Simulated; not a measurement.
Input

```
crystal:
  lattice:
    - [3.3211509288, 0.0, 0.0]
    - [-1.6605754644, 2.8762010742, 0.0]
    - [0.0, 0.0, 36.0444960177]
  atoms:
    - { symbol: Mo, position: [0.3333333333, 0.6666666667, 0.09443561] }
    - { symbol: Mo, position: [0.3333333333, 0.6666666667, 0.71745769] }
    - { symbol: Mo, position: [0.6666666667, 0.3333333333, 0.28254231] }
    - { symbol: Mo, position: [0.6666666667, 0.3333333333, 0.90556439] }
    - { symbol: Se, position: [0.6666666667, 0.3333333333, 0.04853547] }
    - { symbol: Se, position: [0.6666666667, 0.3333333333, 0.67161691] }
    - { symbol: Se, position: [0.3333333333, 0.6666666667, 0.2366364] }
    - { symbol: Se, position: [0.3333333333, 0.6666666667, 0.85966561] }
    - { symbol: Se, position: [0.6666666667, 0.3333333333, 0.14033439] }
    - { symbol: Se, position: [0.6666666667, 0.3333333333, 0.7633636] }
    - { symbol: Se, position: [0.3333333333, 0.6666666667, 0.32838309] }
    - { symbol: Se, position: [0.3333333333, 0.6666666667, 0.95146453] }
hamiltonian:
  xc: pbesol
  pseudopotentials: { kind: paw }
kpoints:
  mp_grid: { grid: [7, 7, 1] }
scf:
  occupations: { method: fermi_dirac, width: 0.05 }
output:
  forces: true
  stress: true
  eigenvalues: true
  write_density: true
  write_potential: true
  elf: true
  volumetric_format: npy
relax:
  f_tol: 0.01
  max_steps: 40
  cell: { stress_tol: 0.05, p_target: 5.0 }
```

Command:

```sh
dft run input.yaml --threads 4 --pin off --max-ram 11264MiB --backend cpu --events-out ev --progress --plain --runs-dir out
```

The fields are those of the run's last geometry, not of the input's.

Space group P6₃/mmc (the run itself found P-3m1); a cell that goes back to a database of computed crystals (as listed there, or changed since), not necessarily the ambient phase; computed pressure about 5 GPa in this cell.

The calculation used Kohn-Sham DFT of a periodic cell, PBEsol, built-in PAW.

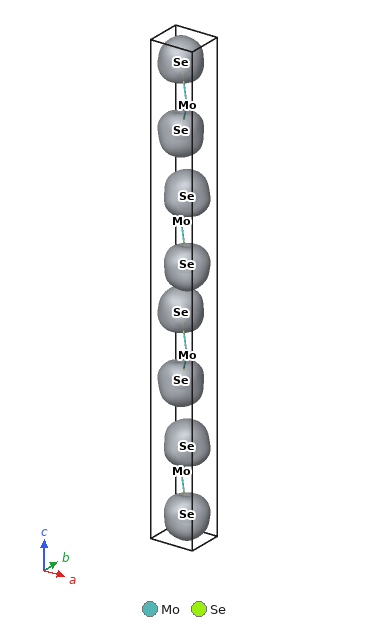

MoSe$_{2}$. Isosurface of the ELF at 0.65 (grey), seen slightly off an axis. Core shells and regions of very low density are left out. Sticks mark near contacts.

In a PAW calculation such maps are meaningful between the atoms, not at the nuclei.

What do the ELF domains correspond to?

Answer. The surface consists of eight regions wrapped around Se (the valence shell of each), counted in one cell of 12 atoms. Any copies at cell faces, edges or corners count once. Along the contacts the grid gives the following. Mo–Se (2.50 Å): the ELF is about 0.50 at the midpoint.

Metal or insulator at this level of theory?

Answer. It is gapped, with a Kohn–Sham gap of 0.74 eV at the computed k-points, an upper bound to the gap of this method.

Timing: a run of the PBEsol cell relaxation behind this (12 atoms in its input) needed 3.9 min (wall time) on 4 threads of Arm Neoverse V1, with a peak memory of 1.2 GiB. The host was shared, so the time is rough. The program was a development build.
